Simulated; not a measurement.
## Electronic structure of Si₂Ni in real space

Input

```
crystal:
  lattice:
    - [0.0, 2.703, 2.703]
    - [2.703, 0.0, 2.703]
    - [2.703, 2.703, 0.0]
  atoms:
    - { symbol: Ni, position: [0.0, 0.0, 0.0], spin: 1.0 }
    - { symbol: Si, position: [0.75, 0.75, 0.75] }
    - { symbol: Si, position: [0.25, 0.25, 0.25] }
hamiltonian:
  xc: lda
  pseudopotentials: { kind: paw }
magnetization:
  spin_polarized: true
kpoints:
  mp_grid: { grid: [9, 9, 9] }
  band_path:
    path:
      - [[0.0, 0.0, 0.0], [0.5, 0.0, 0.5], [0.5, 0.25, 0.75], [0.375, 0.375, 0.75], [0.0, 0.0, 0.0], [0.5, 0.5, 0.5], [0.625, 0.25, 0.625], [0.5, 0.25, 0.75], [0.5, 0.5, 0.5], [0.375, 0.375, 0.75]]
      - [[0.625, 0.25, 0.625], [0.5, 0.0, 0.5]]
    npoints: 14
scf:
  occupations: { method: fermi_dirac, width: 0.05 }
  n_extra_bands: 7
output:
  forces: true
  stress: true
  eigenvalues: true
  fatbands: true
  write_density: true
  write_potential: true
  elf: true
  volumetric_format: npy
```

Command:

```sh
dft run input.yaml --threads 2 --pin off --max-ram 5632MiB --backend cpu --events-out ev --progress --plain --runs-dir out
```

Below, planes, directions and counts refer to the conventional cell (a = 5.41 Å, b = 5.41 Å, c = 5.41 Å, α = 90.00°, β = 90.00°, γ = 90.00°).

Space group Fm-3m; computed pressure about −4 GPa in this cell; the program warned that a starting moment wasn't kept; spin-polarised, but the moments vanished.

The calculation used an electronic-structure code, Kohn-Sham DFT of a periodic cell, LDA, built-in PAW.

In a PAW calculation such maps are meaningful between the atoms, not at the nuclei.

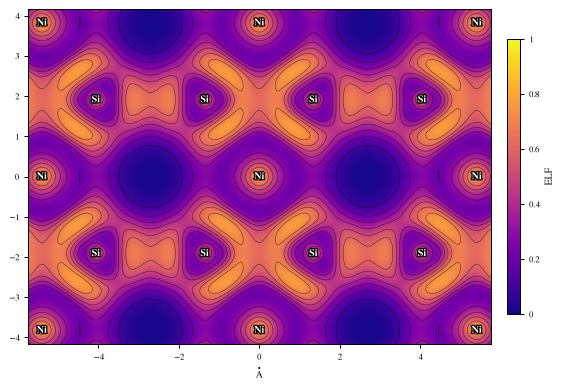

Figure 1. Electron localisation function on the (101) plane of the conventional cell.

Q: What do the fields say about this system?

A: The plane passes through Ni and Si nuclei. Si–Ni (2.34 Å): the ELF peaks at about 0.80 in the valence shell of Si, 0.9 Å from its nucleus, and is about 0.50 at the midpoint. The features right at Ni lie inside the PAW spheres, where the map follows smoothed inner orbitals and isn't to be read closely.

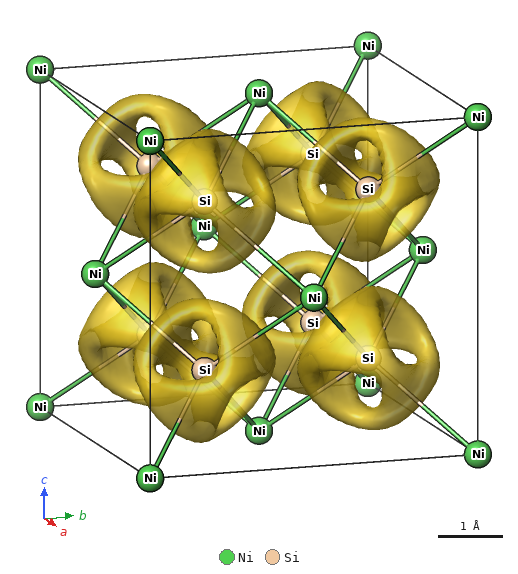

Figure 2. Isosurface of the ELF at 0.65 (yellow), seen slightly off an axis. Only the valence region is drawn (cores and ρ < 0.01 e/Å³ removed). Sticks mark near contacts.

Q: Where are the electrons localised?

A: The surface consists of eight regions wrapped around Si (the valence shell of each), counted in one cell of 12 atoms. Any copies at cell faces, edges or corners count once.

Q: Does the calculation make it a metal, or give it a gap?

A: It has no gap at the Fermi level in this calculation.
